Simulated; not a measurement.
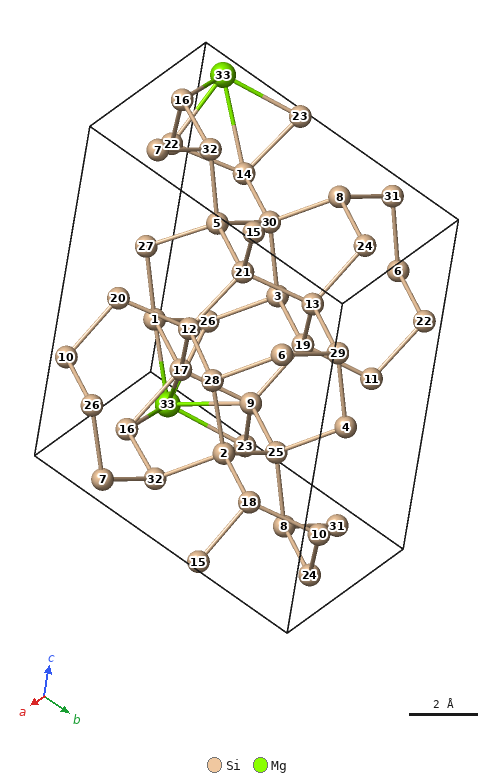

The structure as given in the input (ball-and-stick view of the cell of the calculation, seen slightly off an axis; atoms are numbered from 1 in the order of the input). An atom can appear more than once, as a periodic image. Near neighbours in the periodic cell (some may lie outside the picture): Si has 1 Mg at 2.62 to 2.99 Å and 4 Si at 2.34 to 2.46 Å; Si has 4 Si at 2.34 to 2.37 Å; Mg has 12 Si at 2.62 to 2.99 Å.

**Nudged elastic band of MgSi$_{32}$ (charge +2) (part 1 of 3)**

System: MgSi$_{32}$ (defect cell, 33 atoms in the cell, total charge +2).
Method: DFT PBE, scalar-relativistic, plane waves, PAW, no spin polarisation.

The structure derives from a Materials Project entry. It belongs to a series of runs on one base structure; here: climbing-image band for the jump of Mg by 3.18 A. Figures and captions count atoms from 1; the log counts them from 0 in places.

Output
```
Warning: neb: disabling space-group detection — the band's intermediate images generally break the endpoint symmetry, so no spatial operation reduces the k-mesh or symmetrises the density, except that a semilocal band can use its path's symmetry ahead of convergence; time reversal is kept, so that k and −k are solved as one point where they differ and the mesh holds both, and exact exchange and, on two spinor components, a DFT+U term hold to it where the run has them: on two components no moment then forms, and a state that bears one, which a typed moment (crystal.atoms[].spin; refused beside efield: under a hybrid functional) reaches, can lie lower, under hf by electronvolts; crystal.symmetry.detect: false (a key that needs symmetry detection or time reversal refuses this as the deck is read) with time_reversal: false beside it drops time reversal too
Engine: dft, x86_64-unknown-linux-gnu
Pseudopotentials: kind: paw
Pseudopotential: Si, paw, valence charge 4, recommended cutoff 420 eV (normal), Si.paw
Pseudopotential: Mg, paw, valence charge 10, recommended cutoff 420 eV (normal), Mg.paw
Functional definition: PBE
  parameter kappa = 0.804
  parameter beta = 0.06672455060314922
  exchange = pbe_x(kappa = kappa, mu = beta*pi^2/3)
  correlation = pbe_c(beta = beta)
parallel-image band execution: 2 concurrent image workers
NEB image 0
Crystal: 33 atoms, lattice volume = 654.080 Å³
Basis set: ecut = 420 eV, 12787 PW (Γ), exchange–correlation on 128×128×144 points (8 copies of the dense FFT grid, shifted against one another)
Bands: 101, of which v1, the nominal top of the filled ones, is band 68 counted from 1 (67 counted from 0)
Symmetry: 1 space group operations
k-points: 4 of 8 (time reversal used)
Non-local potential: Si, projectors of the file, l = 0: 2, l = 1: 2, l = 2: 2
Non-local potential: Mg, projectors of the file, l = 0: 3, l = 1: 2, l = 2: 1
PAW form: soft (Blöchl's): semilocal exchange-correlation on the pseudo side does not see the compensation charge
PAW one-centre angular grid: Si, 110 points (default); XC on 64 Gauss nodes
PAW one-centre angular grid: Mg, 110 points (default); XC on 64 Gauss nodes
Initial density: superposition of atomic densities (neutral atoms scaled as one to the charged cell's electrons: chi_scale 0, normalization atom), corrected by the library's trained network
Initial wavefunctions: pseudopotential atomic-orbital guess
Functional: x = pbe(κ = 0.804, μ = 0.2195149727645171), c = pbe(β = 0.06672455060314922)
SCF iter   1: F=—  HF=-22281.798351 eV  |F-HF|=—  |Δ(HF+E_count)|=         —  Δρ=8.00e-3  dr2=1.02e0  ethr=1.77e-3  ⟨swp⟩=6.2  Hψ=1911  notcnv=0  defer=31
preconditioner: auto → Resta (q_TF=auto, 2.100 Å⁻¹)  ε∞=5.5  [insulator: Δε(μ)=0.459 eV  Ē_g=7.750 eV  σ=0.020 eV  W_gap=1.00  n_scr=100 (ndim 8)  ℏωp=16.4 eV  f_vac=0.000  D(μ)=0.00/eV (n_scr^D=0)  ε∞_Penn≈5.5]
SCF iter   2: F=—  HF=-22281.564597 eV  |F-HF|=—  |Δ(HF+E_count)|=   2.34e-1  Δρ=3.47e-3  dr2=1.36e-1  ethr=7.50e-4  ⟨swp⟩=3.0  Hψ=791  notcnv=0  defer=99
SCF iter   3: F=—  HF=-22281.525633 eV  |F-HF|=—  |Δ(HF+E_count)|=   3.90e-2  Δρ=9.44e-4  dr2=8.72e-3  ethr=9.98e-5  ⟨swp⟩=3.0  Hψ=630  notcnv=0  defer=103
SCF iter   4: F=—  HF=-22281.524425 eV  |F-HF|=—  |Δ(HF+E_count)|=   1.21e-3  Δρ=1.57e-4  dr2=2.02e-4  ethr=6.41e-6  ⟨swp⟩=2.0  Hψ=601  notcnv=0  defer=103
SCF iter   5: F=—  HF=-22281.524680 eV  |F-HF|=—  |Δ(HF+E_count)|=   2.55e-4  Δρ=4.01e-5  dr2=1.92e-5  ethr=1.49e-7  ⟨swp⟩=2.0  Hψ=557  notcnv=0  defer=103
SCF iter   6: F=—  HF=-22281.524891 eV  |F-HF|=—  |Δ(HF+E_count)|=   2.11e-4  Δρ=1.11e-5  dr2=1.89e-6  ethr=1.41e-8  ⟨swp⟩=2.0  Hψ=676  notcnv=0  defer=103
SCF iter   7: F=—  HF=-22281.524893 eV  |F-HF|=—  |Δ(HF+E_count)|=   1.75e-6  Δρ=3.57e-6  dr2=1.15e-7  ethr=1.39e-9  ⟨swp⟩=2.0  Hψ=573  notcnv=0  defer=103
SCF iter   8: F=-22281.524893 eV  HF=-22281.524893 eV  |F-HF|=1.26e-9  |Δ(HF+E_count)|=   1.00e-7  Δρ=5.22e-7  dr2=3.19e-9  ethr=7.35e-11  ⟨swp⟩=4.0  Hψ=1212  notcnv=0
SCF 1 converged in 8 iterations: F = -22281.524893 eV  dr2 = 3.19e-9
  greatest PAW one-centre occupation: 1.000 electrons in one spin orbital (limit 2), on the Mg atom at site 32 (counted from 0), in its partial waves of l = 0
NSCF: frozen V_eff on 4 k-points
NEB image 6
SCF iter   1: F=—  HF=-22281.798344 eV  |F-HF|=—  |Δ(HF+E_count)|=         —  Δρ=8.00e-3  dr2=1.02e0  ethr=1.77e-3  ⟨swp⟩=6.2  Hψ=1911  notcnv=0  defer=37
SCF iter   2: F=—  HF=-22281.564610 eV  |F-HF|=—  |Δ(HF+E_count)|=   2.34e-1  Δρ=3.47e-3  dr2=1.36e-1  ethr=7.50e-4  ⟨swp⟩=3.0  Hψ=791  notcnv=0  defer=102
SCF iter   3: F=—  HF=-22281.525612 eV  |F-HF|=—  |Δ(HF+E_count)|=   3.90e-2  Δρ=9.43e-4  dr2=8.71e-3  ethr=9.99e-5  ⟨swp⟩=3.0  Hψ=630  notcnv=0  defer=103
SCF iter   4: F=—  HF=-22281.524412 eV  |F-HF|=—  |Δ(HF+E_count)|=   1.20e-3  Δρ=1.57e-4  dr2=2.02e-4  ethr=6.41e-6  ⟨swp⟩=2.0  Hψ=601  notcnv=0  defer=103
SCF iter   5: F=—  HF=-22281.524672 eV  |F-HF|=—  |Δ(HF+E_count)|=   2.59e-4  Δρ=4.00e-5  dr2=1.92e-5  ethr=1.49e-7  ⟨swp⟩=2.0  Hψ=561  notcnv=0  defer=103
SCF iter   6: F=—  HF=-22281.524891 eV  |F-HF|=—  |Δ(HF+E_count)|=   2.19e-4  Δρ=1.12e-5  dr2=1.86e-6  ethr=1.41e-8  ⟨swp⟩=2.0  Hψ=676  notcnv=0  defer=103
SCF iter   7: F=—  HF=-22281.524893 eV  |F-HF|=—  |Δ(HF+E_count)|=   1.76e-6  Δρ=3.61e-6  dr2=1.13e-7  ethr=1.37e-9  ⟨swp⟩=2.0  Hψ=573  notcnv=0  defer=103
SCF iter   8: F=-22281.524893 eV  HF=-22281.524893 eV  |F-HF|=1.24e-9  |Δ(HF+E_count)|=   1.01e-7  Δρ=5.22e-7  dr2=3.18e-9  ethr=7.35e-11  ⟨swp⟩=4.0  Hψ=1215  notcnv=0
SCF 2 converged in 8 iterations: F = -22281.524893 eV  dr2 = 3.18e-9
[... from here on the iterations of each SCF are left out, up to the last one ...]
NSCF: frozen V_eff on 4 k-points
NEB end point (image 0): max|allowed force component| = 1.769e-2 eV/Å (the criterion of neb.relax_end_points is 1.000e-2)
NEB end point (image 6): max|allowed force component| = 1.769e-2 eV/Å (the criterion of neb.relax_end_points is 1.000e-2)
NEB image 1
preconditioner: auto → Resta (q_TF=auto, 2.100 Å⁻¹)  ε∞=5.5  [insulator: Δε(μ)=0.506 eV  Ē_g=7.757 eV  σ=0.020 eV  W_gap=1.00  n_scr=100 (ndim 8)  ℏωp=16.4 eV  f_vac=0.000  D(μ)=0.00/eV (n_scr^D=0)  ε∞_Penn≈5.5]
SCF 3 converged in 8 iterations: F = -22280.956814 eV  dr2 = 4.76e-9
NEB image 2
preconditioner: auto → Resta (q_TF=auto, 2.100 Å⁻¹)  ε∞=5.5  [insulator: Δε(μ)=0.601 eV  Ē_g=7.762 eV  σ=0.020 eV  W_gap=1.00  n_scr=100 (ndim 8)  ℏωp=16.4 eV  f_vac=0.000  D(μ)=0.00/eV (n_scr^D=0)  ε∞_Penn≈5.5]
SCF 4 converged in 8 iterations: F = -22279.676196 eV  dr2 = 7.14e-9
NEB image 3
preconditioner: auto → Resta (q_TF=auto, 2.100 Å⁻¹)  ε∞=5.5  [insulator: Δε(μ)=0.657 eV  Ē_g=7.763 eV  σ=0.020 eV  W_gap=1.00  n_scr=100 (ndim 8)  ℏωp=16.4 eV  f_vac=0.000  D(μ)=0.00/eV (n_scr^D=0)  ε∞_Penn≈5.5]
SCF 5 converged in 8 iterations: F = -22278.966767 eV  dr2 = 6.73e-9
NEB image 4
SCF 6 converged in 8 iterations: F = -22279.676196 eV  dr2 = 7.08e-9
NEB image 5
SCF 7 converged in 8 iterations: F = -22280.956814 eV  dr2 = 4.79e-9
NEB iter   1: max|band force component| = 2.245e0 eV/Å  barrier→ = 2.5581 eV  barrier← = 2.5581 eV  Δτ_max = 0.0928 Å  (56 SCF iters)
NEB image 1
Initial density: handed on by an earlier stage of this run
Initial wavefunctions: those handed on with the density
preconditioner: auto → Resta (q_TF=auto, 2.100 Å⁻¹)  ε∞=5.5  [insulator: Δε(μ)=0.621 eV  Ē_g=7.757 eV  σ=0.020 eV  W_gap=1.00  n_scr=100 (ndim 8)  ℏωp=16.4 eV  f_vac=0.000  D(μ)=0.00/eV (n_scr^D=0)  ε∞_Penn≈5.5]
SCF 8 converged in 7 iterations: F = -22281.198316 eV  dr2 = 8.82e-9
NEB image 2
preconditioner: auto → Resta (q_TF=auto, 2.100 Å⁻¹)  ε∞=5.5  [insulator: Δε(μ)=0.726 eV  Ē_g=7.758 eV  σ=0.020 eV  W_gap=1.00  n_scr=100 (ndim 8)  ℏωp=16.4 eV  f_vac=0.000  D(μ)=0.00/eV (n_scr^D=0)  ε∞_Penn≈5.5]
SCF 9 converged in 7 iterations: F = -22280.373179 eV  dr2 = 1.78e-8
NEB image 3
preconditioner: auto → Resta (q_TF=auto, 2.100 Å⁻¹)  ε∞=5.5  [insulator: Δε(μ)=0.798 eV  Ē_g=7.758 eV  σ=0.020 eV  W_gap=1.00  n_scr=100 (ndim 8)  ℏωp=16.4 eV  f_vac=0.000  D(μ)=0.00/eV (n_scr^D=0)  ε∞_Penn≈5.5]
SCF 10 converged in 7 iterations: F = -22279.896088 eV  dr2 = 2.03e-8
NEB image 4
SCF 11 converged in 7 iterations: F = -22280.373179 eV  dr2 = 1.78e-8
NEB image 5
SCF 12 converged in 7 iterations: F = -22281.198316 eV  dr2 = 8.89e-9
NEB iter   2: max|band force component| = 7.434e-1 eV/Å  barrier→ = 1.6288 eV  barrier← = 1.6288 eV  Δτ_max = 0.0483 Å  (35 SCF iters)
NEB image 1
preconditioner: auto → Resta (q_TF=auto, 2.100 Å⁻¹)  ε∞=5.5  [insulator: Δε(μ)=0.629 eV  Ē_g=7.754 eV  σ=0.020 eV  W_gap=1.00  n_scr=100 (ndim 8)  ℏωp=16.4 eV  f_vac=0.000  D(μ)=0.00/eV (n_scr^D=0)  ε∞_Penn≈5.5]
SCF 13 converged in 6 iterations: F = -22281.207136 eV  dr2 = 1.42e-8
NEB image 2
preconditioner: auto → Resta (q_TF=auto, 2.100 Å⁻¹)  ε∞=5.5  [insulator: Δε(μ)=0.720 eV  Ē_g=7.752 eV  σ=0.020 eV  W_gap=1.00  n_scr=100 (ndim 8)  ℏωp=16.4 eV  f_vac=0.000  D(μ)=0.00/eV (n_scr^D=0)  ε∞_Penn≈5.5]
SCF 14 converged in 6 iterations: F = -22280.445754 eV  dr2 = 3.33e-8
NEB image 3
preconditioner: auto → Resta (q_TF=auto, 2.100 Å⁻¹)  ε∞=5.5  [insulator: Δε(μ)=0.789 eV  Ē_g=7.750 eV  σ=0.020 eV  W_gap=1.00  n_scr=100 (ndim 8)  ℏωp=16.4 eV  f_vac=0.000  D(μ)=0.00/eV (n_scr^D=0)  ε∞_Penn≈5.5]
SCF 15 converged in 6 iterations: F = -22280.028314 eV  dr2 = 5.57e-8
NEB image 4
SCF 16 converged in 6 iterations: F = -22280.445754 eV  dr2 = 3.33e-8
NEB image 5
SCF 17 converged in 6 iterations: F = -22281.207136 eV  dr2 = 1.42e-8
NEB iter   3: max|band force component| = 1.403e-1 eV/Å  barrier→ = 1.4966 eV  barrier← = 1.4966 eV  CI = image 3  Δτ_max = 0.0101 Å  (30 SCF iters)
NEB image 1
preconditioner: auto → Resta (q_TF=auto, 2.100 Å⁻¹)  ε∞=5.5  [insulator: Δε(μ)=0.620 eV  Ē_g=7.753 eV  σ=0.020 eV  W_gap=1.00  n_scr=100 (ndim 8)  ℏωp=16.4 eV  f_vac=0.000  D(μ)=0.00/eV (n_scr^D=0)  ε∞_Penn≈5.5]
SCF 18 converged in 5 iterations: F = -22281.206493 eV  dr2 = 5.53e-9
NEB image 2
preconditioner: auto → Resta (q_TF=auto, 2.100 Å⁻¹)  ε∞=5.5  [insulator: Δε(μ)=0.709 eV  Ē_g=7.749 eV  σ=0.020 eV  W_gap=1.00  n_scr=100 (ndim 8)  ℏωp=16.4 eV  f_vac=0.000  D(μ)=0.00/eV (n_scr^D=0)  ε∞_Penn≈5.5]
SCF 19 converged in 5 iterations: F = -22280.447779 eV  dr2 = 1.72e-8
NEB image 3
preconditioner: auto → Resta (q_TF=auto, 2.100 Å⁻¹)  ε∞=5.5  [insulator: Δε(μ)=0.779 eV  Ē_g=7.747 eV  σ=0.020 eV  W_gap=1.00  n_scr=100 (ndim 8)  ℏωp=16.4 eV  f_vac=0.000  D(μ)=0.00/eV (n_scr^D=0)  ε∞_Penn≈5.5]
SCF 20 converged in 5 iterations: F = -22280.033429 eV  dr2 = 2.33e-8
NEB image 4
SCF 21 converged in 5 iterations: F = -22280.447779 eV  dr2 = 1.72e-8
NEB image 5
iter 1 solved again at ethr=3.98e-7 eV; its pass at ethr=3.10e-3 eV (dr2=5.42e-4 eV) is discarded
SCF iter   1: F=—  HF=-22281.206435 eV  |F-HF|=—  |Δ(HF+E_count)|=         —  Δρ=2.54e-4  dr2=6.26e-4  ethr=3.98e-7  ⟨swp⟩=3.2  Hψ=1511  notcnv=0
SCF iter   2: F=—  HF=-22281.206335 eV  |F-HF|=—  |Δ(HF+E_count)|=   1.01e-4  Δρ=1.29e-4  dr2=1.09e-4  ethr=3.98e-7  ⟨swp⟩=2.2  Hψ=566  notcnv=0
SCF iter   3: F=—  HF=-22281.206328 eV  |F-HF|=—  |Δ(HF+E_count)|=   6.86e-6  Δρ=2.50e-5  dr2=2.86e-6  ethr=8.00e-8  ⟨swp⟩=2.8  Hψ=674  notcnv=0
SCF iter   4: F=—  HF=-22281.206493 eV  |F-HF|=—  |Δ(HF+E_count)|=   1.65e-4  Δρ=3.42e-6  dr2=9.66e-8  ethr=7.35e-11  ⟨swp⟩=3.2  Hψ=1621  notcnv=0
SCF iter   5: F=-22281.206493 eV  HF=-22281.206493 eV  |F-HF|=2.84e-9  |Δ(HF+E_count)|=   2.72e-8  Δρ=7.46e-7  dr2=5.52e-9  ethr=7.10e-11  ⟨swp⟩=2.0  Hψ=1242  notcnv=0
SCF 22 converged in 5 iterations: F = -22281.206493 eV  dr2 = 5.52e-9
NEB image 1
NSCF: frozen V_eff on 4 k-points
NEB image 2
NSCF: frozen V_eff on 4 k-points
NEB image 4
NSCF: frozen V_eff on 4 k-points
NEB image 5
NSCF: frozen V_eff on 4 k-points
NEB image 3
NSCF: frozen V_eff on 4 k-points
the band table was solved once a step of the walk had ended and its energy, with any forces and stress, was formed, with the checks that follow a solve (1939 applications of the Hamiltonian). They found nothing against the state; the energy, forces and stress were not computed again (output.eigenvalues in the input reference)
NEB iter   4: max|band force component| = 9.878e-3 eV/Å  barrier→ = 1.4915 eV  barrier← = 1.4915 eV  CI = image 3  Δτ_max = 0.0000 Å  (25 SCF iters)
```

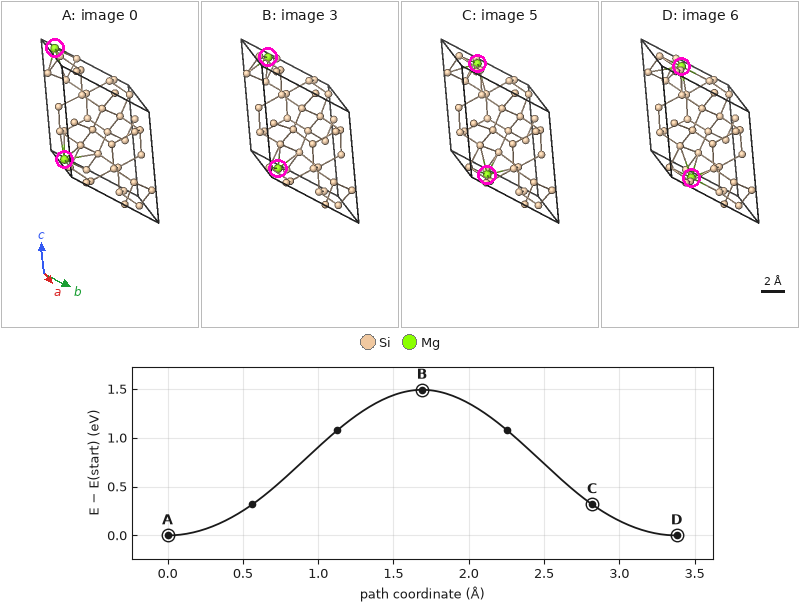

Images of the last band (counted from 0; ball-and-stick, reduced simulation cell, seen slightly off an axis), with the moving atom and its periodic copies ringed, above the energy along the path; the line is a cubic interpolation that uses the forces. The highest image is number 3, 1.491 eV above the start and 1.491 eV above the end (the climbing image); start and end have the same energy. The path is 3.38 Å long, and Mg33 moves most (3.18 Å). The band converged in 4 iterations.

```
SCF converged after 5 iterations
Free energy (F): -22280.033429 eV
Harris-Foulkes:  -22280.033429 eV  (|F-HF|=1.22e-8)
Internal energy: -22280.033429 eV  (E = F + TS)
E sigma→0 (E₀):  -22280.033429 eV
Fermi energy:    6.583531 eV
--- Per-component energies (eV) ---
  E_band       = -198.782947
  E_kinetic    = 1345.396483
  E_local      = -2984.830033  (includes V_loc(G=0)·N_el)
  E_nonlocal   = 918.912311
  E_hartree    = 1067.953100
  E_xc         = -1777.347828
  E_vxc        = -1510.447725  (∫ρ·V_xc dr)
  E_paw        = -16698.889438  (= ΣΔE_a)
  E_vpaw       = -103.722373  (= ΣTr[D̂ρ^β])
  E_aug_tail   = 0.000199  (compensation charges beyond the density's cutoff)
  E_ewald      = -4151.228223
  E_smearing   = -0.000000  (= −TS)
  E_closure    = 0.000000  (closes the sum)
  E_deformation_potential = 25.367922  (in the stress; not in F)
  Σ components = -22280.033429   (vs F -22280.033429, Δ=0.00e0)
--- Forces (eV/Å), atoms counted from 1 ---
  atom   1  Si    -0.00093358     0.00229748    -0.00608215
  atom   2  Si    -0.00094935     0.00165349     0.00045990
  atom   3  Si     0.00108959    -0.00385095     0.00132053
  atom   4  Si     0.00381823     0.00106770     0.00124554
  atom   5  Si    -0.00192674     0.00001173     0.00052809
  atom   6  Si    -0.00253704    -0.00033469    -0.00615752
  atom   7  Si    -0.00197227     0.00118089    -0.00302771
  atom   8  Si     0.00101961    -0.00062749    -0.00405966
  atom   9  Si     0.00342070     0.00467539     0.00657025
  atom  10  Si    -0.00119652    -0.00190992     0.00047324
  atom  11  Si     0.00202379     0.00043379     0.00352337
  atom  12  Si     0.00056977    -0.00208812     0.00347208
  atom  13  Si     0.00114007     0.00215887     0.00054587
  atom  14  Si    -0.00230229    -0.00517989     0.00651973
  atom  15  Si     0.00270589    -0.00170638    -0.00011779
  atom  16  Si    -0.00987824     0.00535534     0.00152368
  atom  17  Si     0.00230221     0.00517993    -0.00651957
  atom  18  Si    -0.00114009    -0.00215876    -0.00054561
  atom  19  Si    -0.00202359    -0.00043375    -0.00352326
  atom  20  Si    -0.00056972     0.00208808    -0.00347193
  atom  21  Si     0.00119656     0.00190988    -0.00047304
  atom  22  Si    -0.00342080    -0.00467545    -0.00657004
  atom  23  Si     0.00987829    -0.00535531    -0.00152367
  atom  24  Si    -0.00270584     0.00170640     0.00011790
  atom  25  Si     0.00253709     0.00033466     0.00615741
  atom  26  Si     0.00192667    -0.00001182    -0.00052822
  atom  27  Si    -0.00108959     0.00385081    -0.00132082
  atom  28  Si    -0.00381829    -0.00106786    -0.00124583
  atom  29  Si     0.00094942    -0.00165334    -0.00046024
  atom  30  Si     0.00093358    -0.00229751     0.00608185
  atom  31  Si    -0.00101949     0.00062765     0.00405953
  atom  32  Si     0.00197224    -0.00118073     0.00302745
  atom  33  Mg    -0.00000017     0.00000005     0.00000007
  max |Σ_I F_I| component: 5.55e-7 eV/Å
--- Band table (eV) ---
```

A run of the PBE path search behind this (33 atoms in its input) took 5 min on 4 threads of Arm Neoverse V1, with a peak memory of 2.9 GiB. The command was `dft run input.yaml --threads 4 --pin off --max-ram 8192MiB --backend cpu --events-out ev --progress --plain --runs-dir out`. The host was shared with other jobs. The program was a development build.
